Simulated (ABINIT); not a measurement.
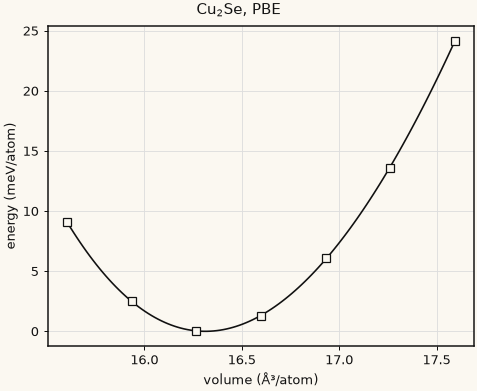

The picture above shows the energy against volume for Cu₂Se, space group F-43m (No. 216).

Cell as given: a = 4.130 Å, b = 4.130 Å, c = 4.130 Å, α = 60.00°, β = 60.00°, γ = 60.00°; 3 atoms.

How it was computed, with ABINIT 10.8.3: plane-wave DFT, no spin polarisation; energies at scaled volumes of the given cell, shape and fractions fixed, counted from the fit's minimum, third-order Birch-Murnaghan fit. Level: PBE.

| setting | value |
| --- | --- |
| k mesh | 8×8×8 |
| occupations | Fermi–Dirac |
| smearing width | 0.05 eV |
| potentials | JTH PAW PBE v2.0 |
| wave cutoff | 544.2 eV |
| program settings | ecut fine grid 1088.46 eV |

### How stiff is the solid, and where is its volume at rest?

A third-order Birch–Murnaghan fit gives V0 = 16.31 Å³/atom, B0 = 87.4 GPa and B′ = 4.1.

Limits of the calculation: pressures at fixed basis lie under the slope of the energies; the cutoff is too low for a sound stress, which is left out.

The computed values:

```
volume (Å³/atom)  energy (meV/atom)
           15.60               9.11
           15.93               2.54
           16.27              -0.01
           16.60               1.28
           16.93               6.12
           17.26              13.55
           17.59              24.18
```

Cost: the PBE equation of state behind this (3 atoms in its input) took 5.9 min on one thread of Arm Neoverse V1. The command was `abinit run.abi > log 2>&1`. The host was shared, so the time is rough.
